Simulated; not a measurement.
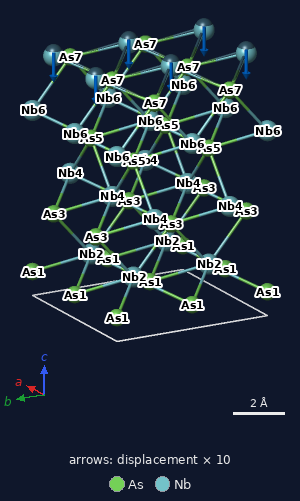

This is a constrained relaxation of a slab of composition NbAs (cut from the I4_1md phase). The starting structure is drawn faded, the final one solid; blue arrows show the displacements, magnified 10 times.

Style: ball-and-stick. Shown: the 2 × 2 repeat of the cell, outlined in the plane, without the vacuum, from a free direction.

Case: clean slab, lower half held. The slab is the (0 0 1) face of NbAs. 4 atoms are held fixed.

Theory: DFT PBEsol, scalar-relativistic, plane waves, PAW. Settings: plane-wave cutoff 420 eV; k-point mesh 8 × 8 × 1; occupations gaussian; smearing width 0.1 eV; no spin polarisation; dipole correction; atoms relaxed in a fixed cell; force threshold 0.03 eV/Å; at most 70 steps.

Atoms of which element are displaced furthest, and by how much?

Niobium: up to 0.12 Å, against 0.02 Å for arsenic.

What happened in the run?

The atom that moves furthest is a Nb atom (0.12 Å along the normal (−c)). Largest moves by element: Nb 0.12 Å, As 0.02 Å. The cell doesn't change. Some distances before and after: Nb–Nb 3.370 → 3.260 Å, As–Nb 2.609 → 2.560 Å, As–Nb 2.603 → 2.615 Å. Bond angles that change, for instance: As–Nb–As 137.5° → 143.6°, Nb–As–Nb 137.5° → 143.6°, Nb–As–Nb 80.6° → 78.1°. After 3 geometry steps the energy has fallen by 65.7 meV per cell of the calculation. Largest force component left free by the constraints: 0.92 eV/Å at the start, 0.016 eV/Å at the end.

A run of the PBEsol relaxation behind this (8 atoms in its input) took 1.7 min of wall time on 2 threads of Arm Neoverse V2, with a peak memory of 0.79 GiB. The command was `dft run input.yaml --threads 2 --pin off --max-ram 5120MiB --backend cpu --events-out ev --progress --plain --runs-dir out`. The host was shared, and the program was a development build.
